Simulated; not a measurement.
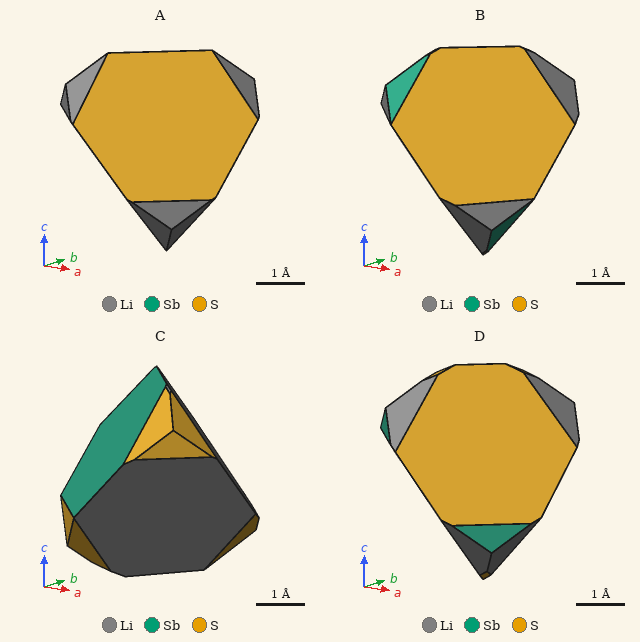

Computed Voronoi cells of the 4 sites of this structure, drawn to one scale and in one orientation; each face has the colour of the neighbour behind it.

Li3SbS4, space group I-42m (No. 121), a = 5.628 Å, b = 5.628 Å, c = 10.943 Å, α = 90.00°, β = 90.00°, γ = 90.00°

| site | Wyckoff | x | y | z |
| --- | --- | --- | --- | --- |
| Li1 | 2b | 0.5000 | 0.5000 | 0.0000 |
| Li2 | 4d | 0.5000 | 0.0000 | 0.2500 |
| Sb | 2a | 0.0000 | 0.0000 | 0.0000 |
| S | 8i | 0.7399 | 0.7399 | 0.3747 |

The structure is a calculation's input; it may be strained or unrelaxed.

### Which cell belongs to which site?

A is Sb (4 faces above 1 % of the solid angle, 20.4 Å³, mostly facing S); B is Li2 (8 faces above 1 % of the solid angle, 21.6 Å³, mostly facing S); C is S (11 faces above 1 % of the solid angle, 21.6 Å³, mostly facing Li); D is Li1 (12 faces above 1 % of the solid angle, 23.0 Å³, mostly facing S).

The PBEsol single point behind this (16 atoms in its input) took 1.4 s (wall time) on 4 threads (processor not recorded). The command was `dft run input.yaml --threads 4 --pin off --max-ram 5120MiB --backend cpu --events-out ev --progress --plain --runs-dir out`. The program was a development build.
